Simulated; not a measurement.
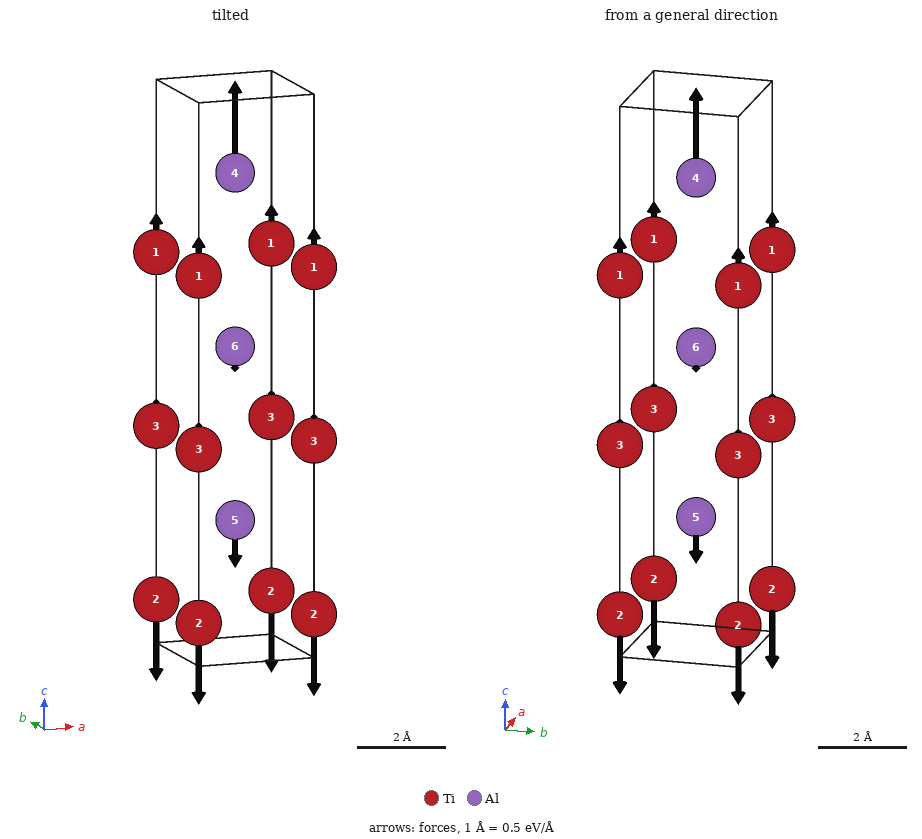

The figure gives a spheres-only picture of the atoms, viewed slightly off an axis and from a general direction. The simulation cell is drawn as a box. The arrows are the computed forces on the atoms.

System: TiAl. The calculation: DFT PBE, scalar-relativistic, plane waves, PAW, with an energy cutoff of 420 eV, a 21×21×5 sampling of the Brillouin zone, Gaussian smearing of 0.15 eV, no spin polarisation.

> Are the atoms in equilibrium?

No. The atoms still feel forces of up to about 0.87 eV/Å, far above a usual threshold of 0.01 to 0.03 eV/Å.

> Find the atom with the largest force.

Al4, about 0.87 eV/Å.

Starting structure: a structure as deposited in the Crystallography Open Database. The cell was then strained or its atoms displaced on purpose. A calculation with the program used it as input.

A run of the PBE single point behind this (6 atoms in its input) needed 29 s (wall time) on 2 threads of Arm Neoverse V1, with a peak memory of 0.68 GiB. The host was shared with other jobs. The program was a development build.
